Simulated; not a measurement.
Input file:

```
crystal:
  lattice:
    - [3.77289, 0.0, 0.0]
    - [0.0, 3.77289, 0.0]
    - [0.0, 0.0, 3.77289]
  atoms:
    - { symbol: Zn, position: [0.0, 0.0, 0.0] }
    - { symbol: Fe, position: [0.5, 0.0, 0.5] }
    - { symbol: Fe, position: [0.0, 0.5, 0.5] }
    - { symbol: Fe, position: [0.5, 0.5, 0.0] }
    - { symbol: C, position: [0.5, 0.5, 0.5] }
basis:
  ecutwfc: 420
kpoints:
  mp_grid: { grid: [10, 10, 10] }
hamiltonian:
  xc: pbe
scf:
  occupations: { method: gaussian, width: 0.1 }
  lower_state_search: "off"
output:
  forces: true
  stress: true
  eigenvalues: true
  write_density: true
  write_potential: true
  elf: true
  volumetric_format: npy
```

Run with:

```sh
dft run input.yaml --threads 1 --pin off --max-ram 2560MiB --backend cpu --events-out ev --progress --plain --runs-dir out
```

Below, planes, directions and counts refer to the conventional cell (a = 3.77 Å, b = 3.77 Å, c = 3.77 Å, α = 90.00°, β = 90.00°, γ = 90.00°).

Space group Pm-3m; a cell that goes back to a database of computed crystals (as listed there, or changed since), not necessarily the ambient phase; computed pressure about −6 GPa in this cell; computed without spin polarisation.

Computed with DFT PBE, scalar-relativistic, plane waves, PAW.

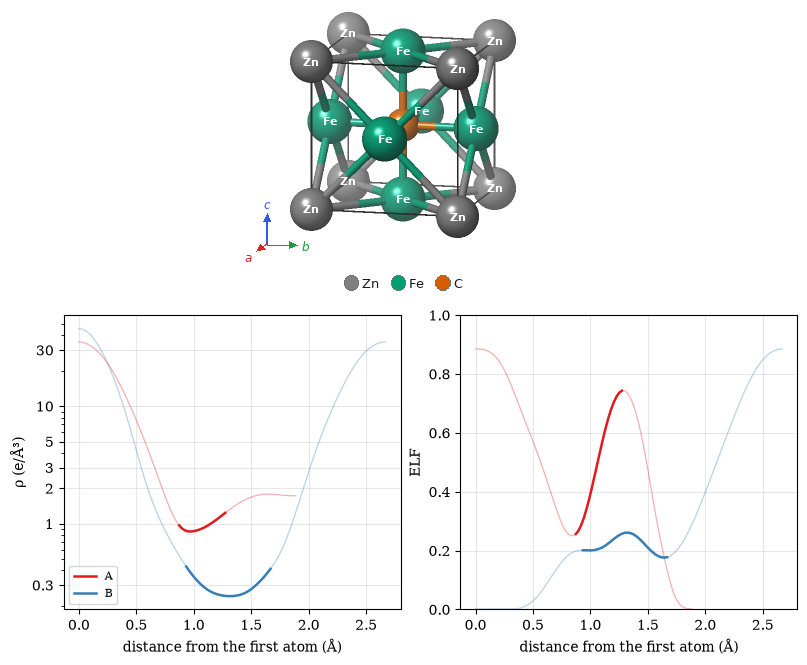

ZnFe$_{3}$C. Valence charge density (pseudo) and ELF along straight lines between neighbouring atoms. Thin, pale parts lie inside the atomic spheres. The structure is drawn too.

Core electrons are frozen (PAW), and the valence fields are smoothed inside the atomic spheres.

**Which curve belongs to which contact (Fe–C and Zn–Fe)? The first atom named is at distance zero.**

Curve A: Fe–C (1.89 Å): ρ at the midpoint is about 0.86 e/Å³; the ELF peaks at about 0.75 in the valence shell of C, 0.6 Å from its nucleus, and is about 0.30 at the midpoint. Curve B: Zn–Fe (2.67 Å): ρ at the midpoint is about 0.24 e/Å³; the ELF is about 0.25 at the midpoint: no localised pair shows between them.

Cost: the PBE single point behind this (5 atoms in its input) needed 9.4 s (wall time) on one thread of Arm Neoverse V2, with a peak memory of 0.39 GiB. The host was shared with other jobs. The program was a development build.
